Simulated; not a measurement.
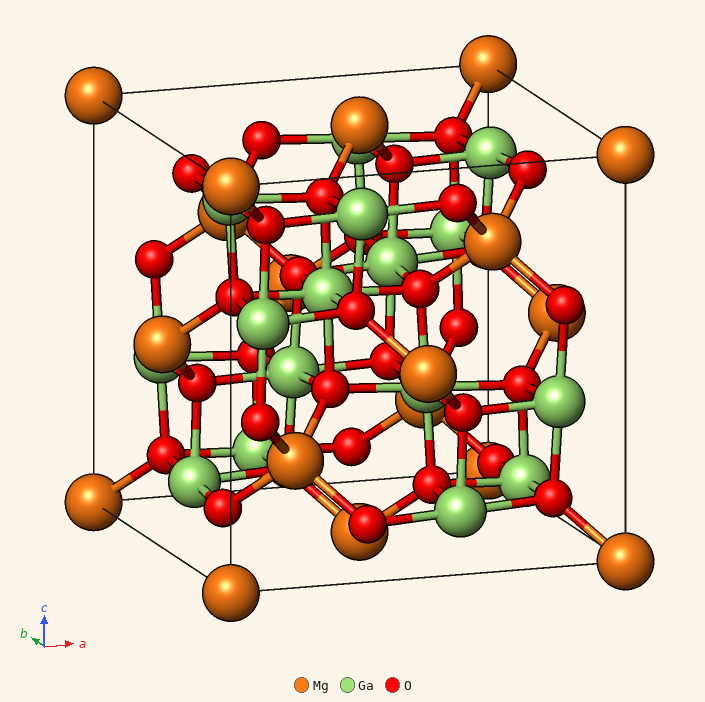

Shown here is a ball-and-stick view of the crystal, taken slightly off an axis. Atoms at the boundary of the conventional unit cell (the box) are drawn once for each face, edge or corner they touch.

MgGa₂O₄, spinel, space group Fd-3m (No. 227), a = 8.449 Å, b = 8.449 Å, c = 8.449 Å, α = 90.00°, β = 90.00°, γ = 90.00°. The model was built from a structure listed in the Materials Project. Earlier steps of the study may have refined or changed the cell and positions. A calculation with the program used it as input.

This one geometry was computed with an electronic-structure code (DFT, plane waves, PAW) at three levels of theory: PBE, PBEsol and r2SCAN.

**Which level gives the highest pressure at this volume, and what does that say about its equilibrium volume?**

Highest: PBE (0.0 GPa), which points to the largest equilibrium volume. Lowest, with the smallest volume: r2SCAN (-7.3 GPa). Levels within 0.5 GPa of each other can't be told apart.

**How does the band gap change with the level of theory?**

PBEsol: a gap of 3.03 eV, direct; PBE: a gap of 3.13 eV, direct; r2SCAN: a gap of 3.77 eV, direct.

**Collect the results in a table.**

| level | cutoff (eV) | k-mesh of the run's cell | gap (eV) | pressure (GPa) |
| --- | --- | --- | --- | --- |
| PBE | 420 | 6×6×6 | 3.13 | 0.0 |
| PBEsol | 420 | 6×6×6 | 3.03 | -5.6 |
| r2SCAN | 500 | 6×6×6 | 3.77 | -7.3 |

Gaps are taken on the k-mesh, the band path or extra points of each run.

Wall times with 14 atoms in the input: PBE single point, 44 s; PBEsol single point, 44 s; r2SCAN single point, 65 s. They ran on 4 threads of Intel Xeon at 2.5 GHz (Skylake/Cascade Lake). Launch command: `dft run input.yaml --threads 4 --pin off --max-ram 10240MiB --backend cpu --events-out ev --progress --plain --runs-dir out`. The times give a sense of scale, and aren't a controlled comparison. The hosts were shared, so the times are rough. The program was a development build.
